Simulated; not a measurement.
# SnO: geometry relaxation (part 3 of 3)

SnO (slab, 12 atoms in the cell); DFT PBE, scalar-relativistic, plane waves, PAW, no spin polarisation; cutoff 420 eV, 9×7×1 k-mesh, Gaussian smearing of 0.05 eV. The structure derives from an entry of the Crystallography Open Database. It belongs to a series of runs on one base structure; here: (1 0 0) slab, atoms relaxed.

Geometry of the input (Å; fractional positions):
```
3.8682  0.0000  0.0000
0.0000  5.0673  0.0000
0.0000  0.0000  24.6704
Sn 0.0000  0.2287  0.3040
O  0.5000  0.0000  0.3040
Sn 0.5000  0.7713  0.3824
O  0.0000  0.0000  0.3824
Sn 0.0000  0.2287  0.4608
O  0.5000  0.0000  0.4608
Sn 0.5000  0.7713  0.5392
O  0.0000  0.0000  0.5392
Sn 0.0000  0.2287  0.6176
O  0.5000  0.0000  0.6176
Sn 0.5000  0.7713  0.6960
O  0.0000  0.0000  0.6960
```

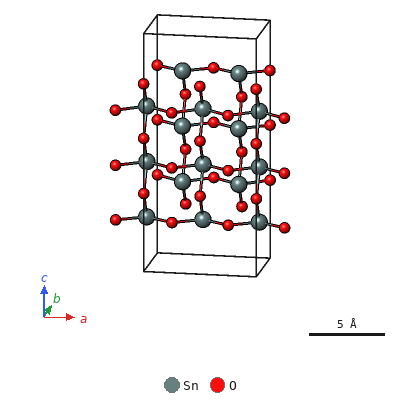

Fig. 1: The geometry at step 3 of the log (ball-and-stick view of the 2 × 1 repeat of the cell, with the vacuum cut short, seen slightly off an axis; bonded neighbours outside the cell are drawn too).

Log, continued
```
relax step   6: F+E_penalty+E_count = -39549.34028979 eV  Δ(F+E_penalty+E_count) = -2.716e-4 eV  max|allowed force component| = 3.886e-3 eV/Å  Δτ_max = 0.0051 Å  (7 SCF iters, accepted)
WARN: The output density's exchange-correlation potential varies sharply where the density is thin. Do not read a vacuum level from v_tot or v_xc, or from such a field of the output density. On a cell that repeats whose density bears no net charge and no dipole along the vacuum's axis use v_es (v_loc + v_h of the components); under efield.dipole_correction with no amplitude use v_es + v_field, which holds any external_charges[].barrier, or the levels of the report's work_function block, which leave it out; under a non-zero efield.amplitude the vacuum is tilted and has no level; on a cell that repeats and bears such a dipole with no correction it is tilted too, and efield.dipole_correction with no amplitude gives each side of its ramp a level where efield: is served; in a cell that repeats whose density bears a net charge (total_charge, or a fill off its count) it is curved and has none; of a slab under crystal.periodic whose density bears no net charge use v_es, which has a level on each side, short of where the two are joined; of another it falls or rises all the way out and has none; of a slab beside external_charges read slab_vacuum_level instead, which it has where they leave it neutral. The grid or the basis barely resolves most such structure, and the values can differ between equally converged runs; as a rule a tighter scf.convergence.dr2_threshold does not remove it. Where the density itself ripples (under the LDA too) a higher basis.ecutwfc lessens it. The files hold the spikes' plane waves up to the density's cutoff. Files: v_tot_of_output_density and the like, and their columns of v_z.tsv (output.write_potential); v_xc_of_output_density and the like, and their columns of v_comp_z.tsv (output.write_potential_components). Measured: with its Gaussian average of σ = 0.25 Å subtracted twice, the exchange-correlation potential is over 0.1 eV at 56 of the grid points where the equally averaged density (valence and model cores) is under 1e-3 e/Å³, and 0.149 eV at the most among them, at an averaged density of 9.5e-4 e/Å³. The input density's (outcome.potential() and, of a run that writes arrays, v_tot and v_xc) is over 0.1 eV, so measured, at 55 points of its own thin density, 0.148 eV at the most. See output.write_potential in the manual, Limitations
SCF converged after 7 iterations
Free energy (F): -39549.340290 eV
Harris-Foulkes:  -39549.340290 eV  (|F-HF|=2.03e-9)
Internal energy: -39549.340290 eV  (E = F + TS)
E sigma→0 (E₀):  -39549.340290 eV
Fermi energy:    2.158272 eV
Dipole field:    D = -0.000002 V/Å  (p = -0.000005 e·Å, saw-weighted, corrected)
Work function:   Φ+ = 3.8679 eV   Φ− = 3.8678 eV
Levels:          The Fermi level and band energies are counted from a zero that moves with the ramp; work functions are not
--- Per-component energies (eV) ---
  E_band       = -1483.881428
  E_kinetic    = 2161.852389
  E_local      = -87767.759102  (includes V_loc(G=0)·N_el)
  E_nonlocal   = 95.219823
  E_hartree    = 43752.400474
  E_xc         = -2735.460800
  E_vxc        = -1136.733003  (∫ρ·V_xc dr)
  E_paw        = -25763.789395  (= ΣΔE_a)
  E_vpaw       = -2341.273315  (= ΣTr[D̂ρ^β])
  E_aug_tail   = 0.014349  (compensation charges beyond the density's cutoff)
  E_efield     = 0.000000  (sawtooth field / dipole correction)
  E_vefield    = -0.000000  (∫n·V_field dr)
  E_ewald      = 30708.181972
  E_smearing   = -0.000000  (= −TS)
  E_closure    = 0.000000  (closes the sum)
  Σ components = -39549.340290   (vs F -39549.340290, Δ=0.00e0)
--- Forces (eV/Å), atoms counted from 1 ---
  atom   1  Sn     0.00000000     0.00095087    -0.00027868
  atom   2  O     -0.00000000    -0.00123407     0.00331191
  atom   3  Sn    -0.00000000     0.00133228     0.00118387
  atom   4  O      0.00000000    -0.00103602     0.00086475
  atom   5  Sn     0.00000000    -0.00123896     0.00388562
  atom   6  O      0.00000000    -0.00177098     0.00218433
  atom   7  Sn    -0.00000000     0.00123915    -0.00388195
  atom   8  O     -0.00000000     0.00177067    -0.00218745
  atom   9  Sn     0.00000000    -0.00133210    -0.00118231
  atom  10  O     -0.00000000     0.00103542    -0.00086682
  atom  11  Sn    -0.00000000    -0.00095103     0.00027935
  atom  12  O      0.00000000     0.00123398    -0.00331235
  max |Σ_I F_I| component: 7.96e-7 eV/Å
--- Band table (eV; the first three rows and the last of 20) ---
  k-point 0: bands = ["-19.8778", "-19.8688", "-19.7713", "-19.7158", "-19.6803", "-19.5706", "-19.5491", "-19.5491", "-19.5270", "-19.5194", "-19.4821", "-19.4796", "-19.4677", "-19.4660", "-19.4650", "-19.4642", "-19.4603", "-19.4547", "-19.4547", "-19.4339", "-19.4170", "-19.4168", "-19.4142", "-19.4141", "-19.3861", "-19.3848", "-19.3661", "-19.3653", "-19.3604", "-19.3476", "-17.6772", "-17.3176", "-16.6357", "-15.8956", "-15.4646", "-15.3613", "-5.5156", "-5.5110", "-5.2232", "-4.7956", "-4.2237", "-4.1940", "-3.8156", "-3.7410", "-3.4986", "-3.2574", "-2.8060", "-2.7060", "-2.1657", "-2.0352", "-1.5604", "-1.4483", "-1.3105", "-1.0699", "-1.0260", "-0.8240", "-0.7458", "0.2273", "1.0345", "1.7052", "3.5505", "3.6446", "4.6112", "4.9094", "5.2771", "5.3699", "5.5891", "6.1517", "6.2115", "6.5794", "6.6403", "6.9431"]
  k-point 1: bands = ["-19.8771", "-19.8688", "-19.7718", "-19.7163", "-19.6812", "-19.5720", "-19.5495", "-19.5495", "-19.5266", "-19.5194", "-19.4819", "-19.4789", "-19.4688", "-19.4682", "-19.4656", "-19.4614", "-19.4605", "-19.4541", "-19.4536", "-19.4337", "-19.4177", "-19.4170", "-19.4142", "-19.4117", "-19.3868", "-19.3848", "-19.3663", "-19.3657", "-19.3602", "-19.3478", "-17.6729", "-17.3135", "-16.6323", "-15.8937", "-15.4638", "-15.3611", "-5.8240", "-5.6770", "-5.3427", "-4.7660", "-4.1202", "-3.8024", "-3.6996", "-3.6568", "-3.4879", "-3.2879", "-2.7976", "-2.7542", "-2.1883", "-2.0340", "-1.5570", "-1.4495", "-1.2521", "-1.0722", "-0.8863", "-0.8386", "-0.6566", "0.3073", "0.9773", "1.5282", "3.4905", "3.5574", "4.4634", "4.8102", "5.1065", "5.1535", "5.5205", "6.1590", "6.3020", "6.3750", "6.5255", "6.7309"]
  k-point 2: bands = ["-19.8757", "-19.8690", "-19.7729", "-19.7176", "-19.6830", "-19.5750", "-19.5504", "-19.5503", "-19.5256", "-19.5194", "-19.4822", "-19.4775", "-19.4702", "-19.4687", "-19.4666", "-19.4626", "-19.4579", "-19.4533", "-19.4512", "-19.4334", "-19.4207", "-19.4182", "-19.4105", "-19.4065", "-19.3890", "-19.3862", "-19.3668", "-19.3659", "-19.3596", "-19.3484", "-17.6635", "-17.3043", "-16.6248", "-15.8895", "-15.4620", "-15.3607", "-6.2558", "-5.9879", "-5.5210", "-4.6658", "-3.9585", "-3.7722", "-3.5780", "-3.4636", "-3.3320", "-2.9232", "-2.7786", "-2.7557", "-2.2324", "-2.0313", "-1.5621", "-1.4521", "-1.0771", "-1.0594", "-0.8403", "-0.6580", "-0.3065", "0.4379", "0.7712", "1.0283", "3.3168", "3.4381", "4.2341", "4.4383", "4.7582", "4.8743", "5.4605", "5.7839", "6.1035", "6.3651", "6.4049", "6.5878"]
  k-point 19: bands = ["-19.8461", "-19.8448", "-19.7469", "-19.7354", "-19.7236", "-19.7049", "-19.5849", "-19.5847", "-19.5251", "-19.5242", "-19.5213", "-19.5190", "-19.4704", "-19.4658", "-19.4532", "-19.4524", "-19.4460", "-19.4453", "-19.4365", "-19.4354", "-19.3986", "-19.3969", "-19.3927", "-19.3919", "-19.3796", "-19.3780", "-19.3775", "-19.3757", "-19.3419", "-19.3410", "-16.6620", "-16.5618", "-16.3149", "-16.2163", "-15.7821", "-15.7748", "-6.4920", "-6.3919", "-6.0325", "-5.8096", "-5.5526", "-5.1143", "-3.6114", "-3.5145", "-3.2907", "-3.0073", "-2.7014", "-2.6308", "-2.0768", "-1.7160", "-1.1978", "-0.8817", "-0.5370", "-0.3805", "-0.2175", "-0.1601", "0.0616", "0.1670", "0.2715", "0.3993", "3.8572", "3.8882", "4.2302", "4.6615", "4.8315", "4.9297", "5.0845", "5.3052", "5.8134", "5.9759", "6.4138", "6.7751"]
--- Relaxed structure (6 steps of the walk, 6 accepted, 0 SCFs on fresh bases) ---
  F+E_penalty+E_count = -39549.34028979 eV   max|allowed force component| = 3.886e-3 eV/Å
  atoms:
    - { symbol: Sn, position: [2.6887723424043896e-18, 0.24722355155373793, 0.30850367053660016] }
    - { symbol: O, position: [0.5, 0.03746759066070351, 0.30647764933608096] }
    - { symbol: Sn, position: [0.5, 0.7937778647354755, 0.3781143111326019] }
    - { symbol: O, position: [3.284116140029186e-18, 0.022580797728770842, 0.3830520993609265] }
    - { symbol: Sn, position: [8.908501919557134e-19, 0.23486146852125495, 0.4634726130962142] }
    - { symbol: O, position: [0.5, 0.004398641256352681, 0.4602677062259533] }
    - { symbol: Sn, position: [0.5, 0.7651385271026001, 0.5365273701881197] }
    - { symbol: O, position: [-6.397289922213351e-19, -0.004398623665742839, 0.539732306617337] }
    - { symbol: Sn, position: [-3.2744142798407037e-18, 0.20622210544329925, 0.6218856770927111] }
    - { symbol: O, position: [0.5, -0.0225808143981783, 0.6169479117049097] }
    - { symbol: Sn, position: [0.5, 0.7527764657147006, 0.6914963317433096] }
    - { symbol: O, position: [-5.449225847712229e-18, -0.03746757465297378, 0.6935223529652362] }
```

Trajectory as extended XYZ (Å, eV, eV/Å), 6 frames, from step=1 to step=6
```
12
Lattice="3.8682 0.0000 0.0000 0.0000 5.0673 0.0000 0.0000 0.0000 24.6704" Properties=species:S:1:pos:R:3:forces:R:3 step=1 energy=-39549.11919
Sn    0.0000    1.1591    7.5000    0.0000  -1.0192   0.5309
O     1.9341    0.0000    7.5000    0.0000   0.3987   0.2963
Sn    1.9341    3.9082    9.4341    0.0000   0.3848  -0.7586
O     0.0000    0.0000    9.4341    0.0000   0.2851  -0.0287
Sn    0.0000    1.1591   11.3682    0.0000   0.0089  -0.0087
O     1.9341    0.0000   11.3682    0.0000  -0.0396  -0.0565
Sn    1.9341    3.9082   13.3023    0.0000  -0.0089   0.0087
O     0.0000    0.0000   13.3023    0.0000   0.0396   0.0565
Sn    0.0000    1.1591   15.2363    0.0000  -0.3848   0.7586
O     1.9341    0.0000   15.2363    0.0000  -0.2851   0.0287
Sn    1.9341    3.9082   17.1704    0.0000   1.0192  -0.5309
O     0.0000    0.0000   17.1704    0.0000  -0.3987  -0.2963
12
Lattice="3.8682 0.0000 0.0000 0.0000 5.0673 0.0000 0.0000 0.0000 24.6704" Properties=species:S:1:pos:R:3:forces:R:3 step=2 energy=-39549.20844
Sn    0.0000    1.0349    7.5657    0.0000   0.5727  -0.1534
O     1.9341    0.0187    7.4764    0.0000  -0.2429   0.4040
Sn    1.9341    3.9613    9.3445    0.0000  -0.4757   0.1556
O     0.0000    0.0248    9.4999    0.0000   0.1005  -0.6166
Sn    0.0000    1.1740   11.4161    0.0000  -0.0114   0.1033
O     1.9341    0.0003   11.3281    0.0000   0.0542   0.2773
Sn    1.9341    3.8932   13.2544    0.0000   0.0114  -0.1033
O     0.0000   -0.0003   13.3423    0.0000  -0.0542  -0.2773
Sn    0.0000    1.1060   15.3259    0.0000   0.4757  -0.1556
O     1.9341   -0.0248   15.1706    0.0000  -0.1005   0.6166
Sn    1.9341    4.0324   17.1047    0.0000  -0.5727   0.1534
O     0.0000   -0.0187   17.1940    0.0000   0.2430  -0.4040
12
Lattice="3.8682 0.0000 0.0000 0.0000 5.0673 0.0000 0.0000 0.0000 24.6704" Properties=species:S:1:pos:R:3:forces:R:3 step=3 energy=-39549.31920
Sn    0.0000    1.1054    7.5629    0.0000   0.0087   0.0703
O     1.9341    0.0451    7.5293    0.0000  -0.0446   0.2032
Sn    1.9341    3.9439    9.3769    0.0000  -0.0178  -0.1468
O     0.0000    0.0349    9.4646    0.0000   0.0668  -0.1947
Sn    0.0000    1.1737   11.4000    0.0000  -0.0354   0.0698
O     1.9341    0.0030   11.3512    0.0000   0.0081   0.0622
Sn    1.9341    3.8936   13.2704    0.0000   0.0354  -0.0698
O     0.0000   -0.0030   13.3192    0.0000  -0.0081  -0.0622
Sn    0.0000    1.1233   15.2936    0.0000   0.0178   0.1468
O     1.9341   -0.0349   15.2059    0.0000  -0.0668   0.1947
Sn    1.9341    3.9619   17.1075    0.0000  -0.0087  -0.0703
O     0.0000   -0.0451   17.1411    0.0000   0.0446  -0.2032
12
Lattice="3.8682 0.0000 0.0000 0.0000 5.0673 0.0000 0.0000 0.0000 24.6704" Properties=species:S:1:pos:R:3:forces:R:3 step=4 energy=-39549.33415
Sn    0.0000    1.1614    7.5969    0.0000  -0.0006  -0.0104
O     1.9341    0.0917    7.5452    0.0000   0.0287   0.0584
Sn    1.9341    3.9568    9.3389    0.0000   0.0793   0.0534
O     0.0000    0.0593    9.4561    0.0000  -0.0296  -0.0716
Sn    0.0000    1.1752   11.4190    0.0000  -0.0378   0.0067
O     1.9341    0.0083   11.3538    0.0000  -0.0298  -0.0086
Sn    1.9341    3.8920   13.2515    0.0000   0.0378  -0.0067
O     0.0000   -0.0083   13.3166    0.0000   0.0298   0.0086
Sn    0.0000    1.1105   15.3315    0.0000  -0.0793  -0.0534
O     1.9341   -0.0593   15.2144    0.0000   0.0296   0.0716
Sn    1.9341    3.9059   17.0735    0.0000   0.0005   0.0104
O     0.0000   -0.0917   17.1252    0.0000  -0.0287  -0.0584
12
Lattice="3.8682 0.0000 0.0000 0.0000 5.0673 0.0000 0.0000 0.0000 24.6704" Properties=species:S:1:pos:R:3:forces:R:3 step=5 energy=-39549.34002
Sn    0.0000    1.2525    7.6065    0.0000   0.0068   0.0015
O     1.9341    0.1914    7.5561    0.0000  -0.0201   0.0267
Sn    1.9341    4.0231    9.3276    0.0000   0.0065  -0.0279
O     0.0000    0.1156    9.4475    0.0000  -0.0020   0.0001
Sn    0.0000    1.1889   11.4323    0.0000   0.0099   0.0041
O     1.9341    0.0213   11.3521    0.0000  -0.0008   0.0252
Sn    1.9341    3.8784   13.2381    0.0000  -0.0099  -0.0041
O     0.0000   -0.0213   13.3183    0.0000   0.0008  -0.0252
Sn    0.0000    1.0442   15.3428    0.0000  -0.0065   0.0279
O     1.9341   -0.1156   15.2229    0.0000   0.0020  -0.0001
Sn    1.9341    3.8147   17.0639    0.0000  -0.0068  -0.0015
O     0.0000   -0.1914   17.1143    0.0000   0.0201  -0.0267
12
Lattice="3.8682 0.0000 0.0000 0.0000 5.0673 0.0000 0.0000 0.0000 24.6704" Properties=species:S:1:pos:R:3:forces:R:3 step=6 energy=-39549.34029
Sn    0.0000    1.2528    7.6109    0.0000   0.0010  -0.0003
O     1.9341    0.1899    7.5609    0.0000  -0.0012   0.0033
Sn    1.9341    4.0223    9.3282    0.0000   0.0013   0.0012
O     0.0000    0.1144    9.4501    0.0000  -0.0010   0.0009
Sn    0.0000    1.1901   11.4341    0.0000  -0.0012   0.0039
O     1.9341    0.0223   11.3550    0.0000  -0.0018   0.0022
Sn    1.9341    3.8772   13.2364    0.0000   0.0012  -0.0039
O     0.0000   -0.0223   13.3154    0.0000   0.0018  -0.0022
Sn    0.0000    1.0450   15.3422    0.0000  -0.0013  -0.0012
O     1.9341   -0.1144   15.2204    0.0000   0.0010  -0.0009
Sn    1.9341    3.8145   17.0595    0.0000  -0.0010   0.0003
O     0.0000   -0.1899   17.1095    0.0000   0.0012  -0.0033
```

Summary

| quantity | value |
| --- | --- |
| outcome | converged |
| electrons treated | 120 |
| free energy | −39549.3403 eV |
| vacuum level above the Fermi level, top face | 3.87 eV |
| vacuum level above the Fermi level, bottom face | 3.87 eV |
| Fermi energy | 2.158 eV |
| gap on the k-point mesh | 0.88 eV |
| final volume | 483.57 Å³ |
| vacuum level above the Fermi level (upper face) | 3.87 eV |
| largest force (length of the vector) at the end | 0.004 eV/Å |
| hardware | 1 thread of Arm Neoverse N1, 24 GiB of memory available, shared host |
| wall time | 20 min |
| peak memory | 0.89 GiB |

Notes

The program warns: the exchange-correlation potential is rough where the density is thin.
